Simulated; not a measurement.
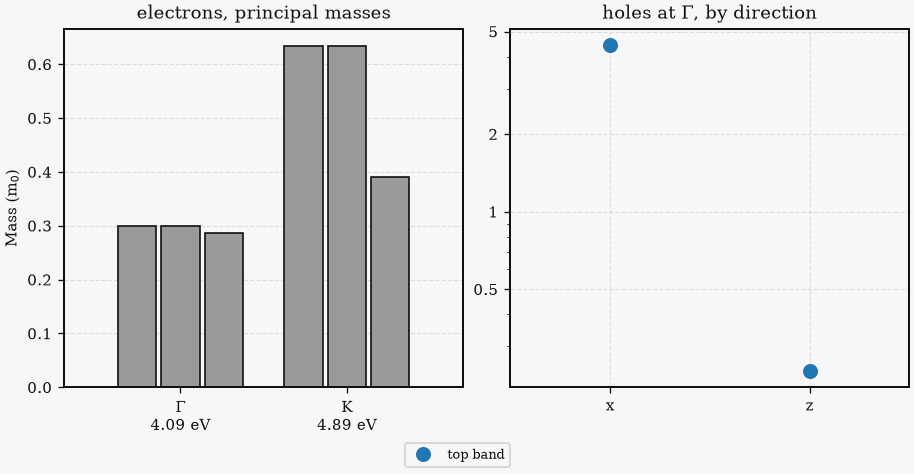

Effective masses at the band extrema of wurtzite AlN, space group P6_3mc (No. 186), 4 atoms in the cell, in a cell relaxed beforehand (a = 3.114 Å, c = 4.983 Å (hexagonal axes)), in units of the free-electron mass, from finite differences of the levels. Left, the three principal masses of each conduction valley, with its energy above the valence top; right, the masses of the band at the valence top.

Computed with an electronic-structure code: PBEsol, built-in PAW set, no spin polarisation, no spin-orbit coupling, 8×8×6 k mesh, 420 eV cutoff, fixed occupations.

What are the masses of the lowest valley?

Answer. It lies at Γ, 4.09 eV above the valence top, with one mass of 0.287 and two of 0.299. Its 1 equivalent valley gives a density-of-states mass N^(2/3) (m1 m2 m3)^(1/3) = 0.295.

How do the hole masses depend on direction?

Answer. Along x (in the plane) 4.44; along z (along c) 0.241.

Not shown: two further valence bands at Γ, 0.225 eV under the top and a conduction valley off the named points, 4.82 eV above the top.

```csv
valley,energy (eV),valleys,m1,m2,m3
Γ,4.09,1,0.299,0.299,0.287
K,4.89,2,0.635,0.635,0.392
```

The PAW data sets were made with another functional. LDA, GGA and most meta-GGA functionals understate gaps. An understated gap makes light masses too light.

Timing: the run behind this (4 atoms in its input) needed 2.9 s (wall time) on 2 threads of Arm Neoverse V1, with a peak memory of 0.26 GiB. The command was `dft run input.yaml --threads 2 --pin off --max-ram 6144MiB --backend cpu --events-out ev --progress --plain --runs-dir out`. The host was shared, and the program was a development build.
